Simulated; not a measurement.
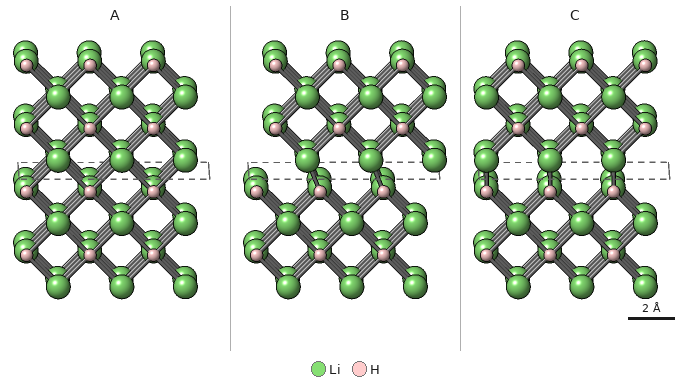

A scan of solid LiH (Fm-3m) along one coordinate. A ball-and-stick model of the layers on both sides of the dashed plane, seen from the side, nearly along that plane.

Method: DFT PBEsol, scalar-relativistic, plane waves, PAW. Set-up: plane-wave cutoff 420 eV; k-point mesh 6 × 8 × 2; occupations gaussian; smearing width 0.05 eV; no spin polarisation. Energies (free energies at the smearing named) are counted from the relaxed crystal.

Q: Which coordinate changes from frame to frame?

A: The crystal above a cut along the (0 1 1) plane of the conventional cell (between a plane of H/Li below and one of H/Li above, 1.41 Å apart) is slid rigidly by fractions of an in-plane lattice vector 2.81 Å long (a generalised stacking fault). In the frames the slip is 0.00 (A), 0.30 (B), 0.50 (C). One cut stands in each cell, which starts 11.3 Å high; nothing is relaxed, and the dashed outline marks the cut. Their energies are 0 mJ/m², 861 mJ/m², 1519 mJ/m².

Run times: 6 of the runs behind this (PBEsol single point; inputs of 16 atoms) needed 3 to 3.8 s of wall time each (median 3.1 s), on 2 threads of Intel Xeon at 2.6 GHz (Ice Lake). The hosts were shared, so the times are rough. The program was a development build.
